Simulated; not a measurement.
System: rocksalt CsH, space group Fm-3m, 2 atoms in the primitive cell. The cell is scaled uniformly. Method: PBEsol, all-electron LAPW, no spin polarisation, no spin-orbit coupling, 8×8×8 k mesh, Fermi-Dirac smearing of 0.03 eV.

At 32.40 Å³/atom the lowest conduction levels at the points plotted lie 5.14 eV (Γ) and 2.15 eV (L) above the valence top at L.

How does each level move from 30.46 Å³/atom to 34.34 Å³/atom?

Γ stays within 0.02 eV and L rises by 0.15 eV. Straight lines against ln V have slopes of +0.1 eV at Γ and +1.3 eV at L.

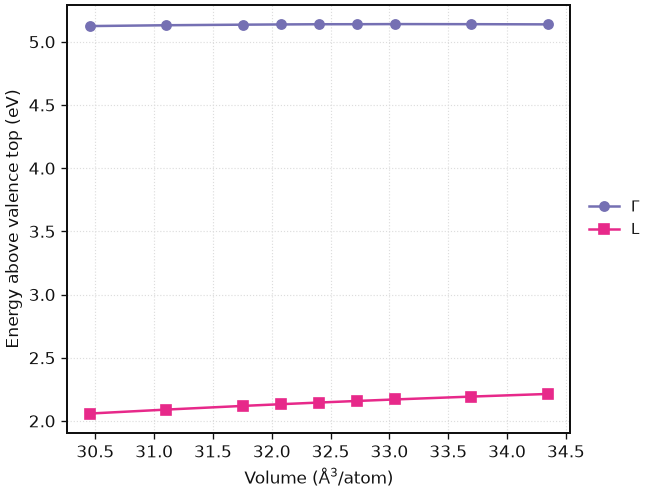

Lowest conduction level at Γ, counted from the valence-band top at L, and the lowest one over the whole k mesh, at L.

| volume | Γ (eV) | L (eV) | pressure (GPa) |
| --- | --- | --- | --- |
| 30.46 Å³/atom | 5.12 | 2.06 | 0.0 |
| 31.10 Å³/atom | 5.13 | 2.09 | −0.2 |
| 31.75 Å³/atom | 5.14 | 2.12 | −0.4 |
| 32.08 Å³/atom | 5.14 | 2.13 | −0.4 |
| 32.40 Å³/atom | 5.14 | 2.15 | −0.5 |
| 32.72 Å³/atom | 5.14 | 2.16 | −0.6 |
| 33.05 Å³/atom | 5.14 | 2.17 | −0.7 |
| 33.70 Å³/atom | 5.14 | 2.19 | −0.8 |
| 34.34 Å³/atom | 5.14 | 2.21 | −0.9 |

Spin-orbit coupling is left out, which matters for Cs. LDA, GGA and most meta-GGA functionals understate gaps.

Time and hardware: 9 timed runs behind this (inputs of 2 atoms) needed 2.4 to 8 s of wall time each (median 2.5 s), on one thread of Arm Neoverse V2 or Intel Xeon 6975P-C (Granite Rapids). Launch command: `dft run input.yaml --threads 1 --pin off --max-ram 3072MiB --backend cpu --events-out ev --progress --plain --runs-dir out`. The hosts were shared with other jobs. The program was a development build.
